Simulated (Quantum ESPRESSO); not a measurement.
# W (Im-3m) in Quantum ESPRESSO: equation of state

How stiff is W in PBEsol, and what volume does it want? The cell is scaled to several volumes.

All numbers are computed with Quantum ESPRESSO 7.5; they aren't measurements. Logs are shortened: lines on timing, memory, paths and dates and some standing lists are left out, and cuts for length are marked.

## Step 1: Starting point

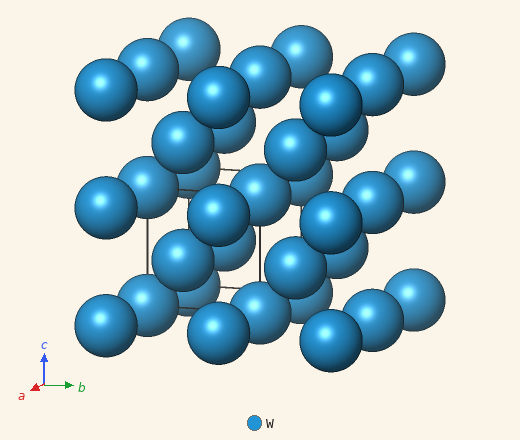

The structure, seen slightly off an axis (tungsten blue).

## Step 2: Single point, PBEsol, 14.90 Å³/atom

Contents of pw.in:

```
&CONTROL
  calculation = 'scf'
  prefix = 'pwscf'
  outdir = './tmp'
  pseudo_dir = './pseudo'
  tstress = .true.
  disk_io = 'nowf'
/
&SYSTEM
  ibrav = 0
  nat = 1
  ntyp = 1
  ecutwfc = 56
  ecutrho = 448
  nbnd = 13
  occupations = 'smearing'
  smearing = 'fd'
  degauss = 0.00367493
/
&ELECTRONS
  conv_thr = 2d-10
  electron_maxstep = 120
  mixing_beta = 0.5
/
ATOMIC_SPECIES
W    183.8400 w_pbesol_v1.2.uspp.F.UPF
CELL_PARAMETERS angstrom
  -1.5500431812    1.5500431812    1.5500431812
   1.5500431812   -1.5500431812    1.5500431812
   1.5500431812    1.5500431812   -1.5500431812
ATOMIC_POSITIONS crystal
W      0.0000000000    0.0000000000    0.0000000000
K_POINTS automatic
12 12 12 0 0 0
```

Potentials or basis: GBRV 1.5 PBEsol.

Command:

```bash
$ OMP_NUM_THREADS=1 mpirun -n 2 pw.x -nk 2 -in pw.in > pw.out
```

pw.out:

```text
This program is part of the open-source Quantum ESPRESSO suite
     for quantum simulation of materials; please cite
         "P. Giannozzi et al., J. Phys.:Condens. Matter 21 395502 (2009);
         "P. Giannozzi et al., J. Phys.:Condens. Matter 29 465901 (2017);
         "P. Giannozzi et al., J. Chem. Phys. 152 154105 (2020);
     in publications or presentations arising from this work. More details at

     Message from routine setup:
     using ibrav=0 with symmetry is DISCOURAGED, use correct ibrav instead

     K-points division:     npool     =       2
     Subspace diagonalization in iterative solution of the eigenvalue problem:
     a serial algorithm will be used

     G-vector sticks info
     --------------------
     sticks:   dense  smooth     PW     G-vecs:    dense   smooth      PW
     Sum         861     435    169                15995     5721    1409

     Using Slab Decomposition

     bravais-lattice index     =            0
     lattice parameter (alat)  =       5.0734  a.u.
     unit-cell volume          =     100.5282 (a.u.)^3
     number of atoms/cell      =            1
     number of atomic types    =            1
     number of electrons       =        14.00
     number of Kohn-Sham states=           13
     kinetic-energy cutoff     =      56.0000  Ry
     charge density cutoff     =     448.0000  Ry
     scf convergence threshold =      2.0E-10
     mixing beta               =       0.5000
     number of iterations used =            8  plain     mixing
     Exchange-correlation= SLA  PW   PSX  PSC
                           (   1   4  10   8   0   0   0)

     celldm(1)=   5.073449  celldm(2)=   0.000000  celldm(3)=   0.000000
     celldm(4)=   0.000000  celldm(5)=   0.000000  celldm(6)=   0.000000

     crystal axes: (cart. coord. in units of alat)
               a(1) = (  -0.577350   0.577350   0.577350 )
               a(2) = (   0.577350  -0.577350   0.577350 )
               a(3) = (   0.577350   0.577350  -0.577350 )

     reciprocal axes: (cart. coord. in units 2 pi/alat)
               b(1) = ( -0.000000  0.866025  0.866025 )
               b(2) = (  0.866025 -0.000000  0.866025 )
               b(3) = (  0.866025  0.866025  0.000000 )

     PseudoPot. # 1 for W  read from file:
     w_pbesol_v1.2.uspp.F.UPF
     Pseudo is Ultrasoft + core correction, Zval = 14.0
     Generated by new atomic code, or converted to UPF format
     Using radial grid of  923 points,  8 beta functions with:
                l(1) =   0
                l(2) =   0
                l(3) =   0
                l(4) =   1
                l(5) =   1
                l(6) =   2
                l(7) =   2
                l(8) =   3
     Q(r) pseudized with  6 coefficients,  rinner =    1.350   1.350   1.350
                                                       1.350   1.350   1.350
                                                       1.350

     atomic species   valence    mass     pseudopotential
     W                14.00   183.84000     W ( 1.00)

     48 Sym. Ops., with inversion, found

   Cartesian axes

     site n.     atom                  positions (alat units)
         1        W      tau(   1) = (   0.0000000   0.0000000   0.0000000  )

     number of k points=    72  Fermi-Dirac smearing, width (Ry)=  0.0037
                       cart. coord. in units 2pi/alat
        k(    1) = (   0.0000000   0.0000000   0.0000000), wk =   0.0011574
        k(    2) = (   0.0721688   0.0721688   0.0000000), wk =   0.0138889
        k(    3) = (   0.1443376   0.1443376   0.0000000), wk =   0.0138889
        k(    4) = (   0.2165064   0.2165064   0.0000000), wk =   0.0138889
        k(    5) = (   0.2886751   0.2886751   0.0000000), wk =   0.0138889
        k(    6) = (   0.3608439   0.3608439   0.0000000), wk =   0.0138889
[... 64 lines left out ...]
        k(   71) = (  -0.8660254  -0.0721688  -0.0721688), wk =   0.0138889
        k(   72) = (  -0.8660254  -0.8660254  -0.8660254), wk =   0.0011574

     Dense  grid:    15995 G-vectors     FFT dimensions: (  36,  36,  36)

     Smooth grid:     5721 G-vectors     FFT dimensions: (  25,  25,  25)

     Initial potential from superposition of free atoms

     starting charge      13.8997, renormalised to      14.0000

     negative rho (up, down):  6.186E-02 0.000E+00
     Starting wfcs are   13 randomized atomic wfcs

     Self-consistent Calculation

     iteration #  1     ecut=    56.00 Ry     beta= 0.50
     Davidson diagonalization with overlap
     ethr =  1.00E-02,  avg # of iterations =  3.5

     Threshold (ethr) on eigenvalues was too large:
     Diagonalizing with lowered threshold

     Davidson diagonalization with overlap
     ethr =  3.59E-04,  avg # of iterations =  1.1

     negative rho (up, down):  6.386E-02 0.000E+00

     total energy              =    -159.03811301 Ry
     estimated scf accuracy    <       0.05128030 Ry

     iteration #  2     ecut=    56.00 Ry     beta= 0.50
     Davidson diagonalization with overlap
     ethr =  3.66E-04,  avg # of iterations =  1.8

     negative rho (up, down):  6.579E-02 0.000E+00

     total energy              =    -159.04319340 Ry
     estimated scf accuracy    <       0.00283473 Ry

     iteration #  3     ecut=    56.00 Ry     beta= 0.50
     Davidson diagonalization with overlap
     ethr =  2.02E-05,  avg # of iterations =  2.1

     negative rho (up, down):  6.682E-02 0.000E+00

     total energy              =    -159.04346494 Ry
     estimated scf accuracy    <       0.00024264 Ry

     iteration #  4     ecut=    56.00 Ry     beta= 0.50
     Davidson diagonalization with overlap
     ethr =  1.73E-06,  avg # of iterations =  1.8

     negative rho (up, down):  6.674E-02 0.000E+00

     total energy              =    -159.04347563 Ry
     estimated scf accuracy    <       0.00000256 Ry

     iteration #  5     ecut=    56.00 Ry     beta= 0.50
     Davidson diagonalization with overlap
     ethr =  1.83E-08,  avg # of iterations =  4.0

     negative rho (up, down):  6.665E-02 0.000E+00

     total energy              =    -159.04347708 Ry
     estimated scf accuracy    <       0.00000012 Ry

     iteration #  6     ecut=    56.00 Ry     beta= 0.50
     Davidson diagonalization with overlap
     ethr =  8.38E-10,  avg # of iterations =  1.0

     negative rho (up, down):  6.658E-02 0.000E+00

     total energy              =    -159.04347706 Ry
     estimated scf accuracy    <       0.00000004 Ry

     iteration #  7     ecut=    56.00 Ry     beta= 0.50
     Davidson diagonalization with overlap
     ethr =  2.79E-10,  avg # of iterations =  2.0

     negative rho (up, down):  6.658E-02 0.000E+00

     total energy              =    -159.04347707 Ry
     estimated scf accuracy    <          3.4E-10 Ry

     iteration #  8     ecut=    56.00 Ry     beta= 0.50
     Davidson diagonalization with overlap
     ethr =  2.42E-12,  avg # of iterations =  4.0

     negative rho (up, down):  6.659E-02 0.000E+00

     total energy              =    -159.04347707 Ry
     estimated scf accuracy    <          2.1E-10 Ry

     iteration #  9     ecut=    56.00 Ry     beta= 0.50
     Davidson diagonalization with overlap
     ethr =  1.52E-12,  avg # of iterations =  2.0

     negative rho (up, down):  6.658E-02 0.000E+00

     End of self-consistent calculation

          k = 0.0000 0.0000 0.0000 (   683 PWs)   bands (ev):

   -49.9348 -13.3913 -13.3913 -13.3913  14.1366  22.7928  22.7928  22.7928
    26.5161  26.5161  38.7859  38.7859  38.7859

          k = 0.0722 0.0722 0.0000 (   692 PWs)   bands (ev):

   -49.9231 -13.5074 -13.4269 -13.3921  14.4976  22.5726  22.7365  23.1473
    26.1791  26.5195  39.0929  39.3896  39.6851

          k = 0.1443 0.1443 0.0000 (   702 PWs)   bands (ev):

   -49.8909 -13.8160 -13.5229 -13.3942  15.4734  22.0213  22.4619  24.1832
    25.7534  26.5675  39.6500  41.0852  41.5033

          k = 0.2165 0.2165 0.0000 (   700 PWs)   bands (ev):

   -49.8468 -14.2198 -13.6512 -13.3972  16.6811  21.3601  22.1545  25.8130
    25.8608  26.7299  39.2293  41.4869  43.6278

          k = 0.2887 0.2887 0.0000 (   702 PWs)   bands (ev):

   -49.8023 -14.6053 -13.7765 -13.4002  17.4136  20.7767  22.6693  26.2924
    27.0266  27.8565  37.6983  39.2704  46.3433

          k = 0.3608 0.3608 0.0000 (   710 PWs)   bands (ev):

   -49.7696 -14.8772 -13.8664 -13.4025  17.4842  20.3876  24.0946  26.5691
    27.3623  29.8950  36.3155  37.1368  43.1266

          k =-0.4330-0.4330 0.0000 (   726 PWs)   bands (ev):

   -49.7576 -14.9748 -13.8990 -13.4034  17.4307  20.2519  25.0729  26.4600
    27.5210  30.8925  35.7753  36.2427  41.7224

          k = 0.1443 0.0722 0.0722 (   699 PWs)   bands (ev):

   -49.9011 -13.7198 -13.4660 -13.4200  15.1725  22.2871  22.4191  23.9033
    25.7138  26.6378  39.5883  40.5627  40.9577

          k = 0.2165 0.1443 0.0722 (   703 PWs)   bands (ev):

   -49.8630 -14.0615 -13.5816 -13.4335  16.3193  21.6946  22.0094  25.2866
    25.4988  26.8705  40.0283  41.4917  42.4194

          k = 0.2887 0.2165 0.0722 (   705 PWs)   bands (ev):

   -49.8186 -14.4347 -13.7269 -13.4394  17.4016  21.0721  21.9550  25.7609
    27.1274  27.2373  38.6853  40.5653  44.2916

          k = 0.3608 0.2887 0.0722 (   709 PWs)   bands (ev):

   -49.7800 -14.7443 -13.8521 -13.4437  17.7675  20.6050  22.9024  26.2684
    27.3981  29.3612  37.0861  38.2295  43.7216

          k = 0.4330 0.3608 0.0722 (   714 PWs)   bands (ev):

   -49.7576 -14.9182 -13.9235 -13.4460  17.7116  20.3580  24.1637  26.3804
    27.7650  31.0319  35.9871  36.5627  41.8321

          k = 0.2887 0.1443 0.1443 (   709 PWs)   bands (ev):

   -49.8246 -14.3517 -13.6957 -13.4890  17.4764  21.2892  21.5003  25.3923
    27.0903  27.3059  39.5069  41.0665  43.2977

          k = 0.3608 0.2165 0.1443 (   710 PWs)   bands (ev):

   -49.7860 -14.6086 -13.8629 -13.5145  18.3273  20.8150  21.7199  25.7466
    27.4773  29.3428  37.6819  40.1148  42.7767
[... 243 lines left out ...]
   -49.6930 -14.7365 -14.2016 -13.9662  18.8971  20.1686  23.3947  24.2741
    30.3126  31.9909  35.1750  38.7214  43.0225

          k =-0.7939-0.1443-0.2165 (   715 PWs)   bands (ev):

   -49.6812 -14.6409 -14.3446 -14.0272  19.0026  19.5124  23.3827  25.9521
    29.0347  32.4835  35.5575  37.9625  44.1308

          k =-0.7217-0.1443-0.1443 (   706 PWs)   bands (ev):

   -49.6730 -14.5314 -14.5314 -14.0262  19.1310  19.1310  23.1730  27.9276
    27.9276  34.2316  35.4793  35.4793  46.1989

          k =-0.0000-0.0000 0.5774 (   719 PWs)   bands (ev):

   -49.6962 -14.4431 -14.2097 -14.2097  19.2389  19.3557  25.1507  25.1507
    27.4133  28.5380  40.4884  40.4884  41.2195

          k = 0.0000-0.0722 0.6495 (   714 PWs)   bands (ev):

   -49.6701 -14.5528 -14.3103 -14.2420  18.6908  19.0242  25.5872  25.7567
    28.9440  30.3057  37.3169  38.0938  43.3004

          k =-0.8660-0.1443-0.1443 (   710 PWs)   bands (ev):

   -49.6606 -14.6137 -14.3467 -14.2318  18.5079  18.8659  25.6045  25.8244
    30.0426  32.6615  34.5540  36.7930  44.7909

          k =-0.7939-0.0722-0.1443 (   706 PWs)   bands (ev):

   -49.6530 -14.5503 -14.4452 -14.2614  18.3920  18.5582  25.6051  27.6727
    29.1438  32.6389  35.1461  35.8039  44.4241

          k = 0.0000 0.0000 0.7217 (   707 PWs)   bands (ev):

   -49.6457 -14.4905 -14.4133 -14.4133  18.1382  18.3409  27.5761  27.5761
    29.0667  31.0376  35.8760  35.8760  43.1067

          k =-0.8660-0.0722-0.0722 (   704 PWs)   bands (ev):

   -49.6367 -14.5220 -14.4506 -14.4203  17.9764  18.0448  28.0864  28.2165
    29.8523  32.8688  33.7032  34.5266  42.7129

          k =-0.8660-0.8660-0.8660 (   682 PWs)   bands (ev):

   -49.6280 -14.4881 -14.4881 -14.4881  17.7644  17.7644  29.7841  29.7841
    29.7841  32.9004  32.9004  32.9004  41.4341

     the Fermi energy is    24.1201 ev

!    total energy              =    -159.04347707 Ry
     estimated scf accuracy    <          3.0E-11 Ry
     smearing contrib. (-TS)   =      -0.00038220 Ry
     internal energy E=F+TS    =    -159.04309487 Ry

     The total energy is F=E-TS. E is the sum of the following terms:
     one-electron contribution =     -10.97044652 Ry
     hartree contribution      =      14.81443651 Ry
     xc contribution           =     -41.13025632 Ry
     ewald contribution        =    -121.75682854 Ry

     convergence has been achieved in   9 iterations

     Computing stress (Cartesian axis) and pressure

     negative rho (up, down):  6.658E-02 0.000E+00
          total   stress  (Ry/bohr**3)                   (kbar)     P=      188.74
   0.00128306  -0.00000000  -0.00000000          188.74       -0.00       -0.00
  -0.00000000   0.00128306  -0.00000000           -0.00      188.74       -0.00
  -0.00000000  -0.00000000   0.00128306           -0.00       -0.00      188.74

=------------------------------------------------------------------------------=
   JOB DONE.
=------------------------------------------------------------------------------=
```

Wall time 13 s (2 MPI ranks of Intel Xeon Platinum 8259CL at 2.50GHz (Skylake/Cascade Lake), shared host); peak memory 0.22 GiB.

Results:

```
Free energy            : -2163.8967 eV
Pressure               : 18.9 GPa
Band gap on the k mesh : none (metal or under the smearing width)
```

## Step 3: Single point, PBEsol, 15.21 Å³/atom

Edit pw.in of step 2 so:

```diff
@@ -27,5 +27,5 @@
 CELL_PARAMETERS angstrom
-  -1.5500431812    1.5500431812    1.5500431812
-   1.5500431812   -1.5500431812    1.5500431812
-   1.5500431812    1.5500431812   -1.5500431812
+  -1.5609593379    1.5609593379    1.5609593379
+   1.5609593379   -1.5609593379    1.5609593379
+   1.5609593379    1.5609593379   -1.5609593379
 ATOMIC_POSITIONS crystal
```

Potentials or basis: GBRV 1.5 PBEsol.

Command:

```bash
$ OMP_NUM_THREADS=1 mpirun -n 2 pw.x -nk 2 -in pw.in > pw.out
```

Run time: 12 s. Hardware: 2 MPI ranks of Intel Xeon Platinum 8259CL at 2.50GHz (Skylake/Cascade Lake), shared host; peak memory 0.22 GiB.

The run converged. Its results:

```
Free energy            : -2163.9262 eV
Pressure               : 11.0 GPa
Band gap on the k mesh : none (metal or under the smearing width)
```

[end of part 1 of 2]
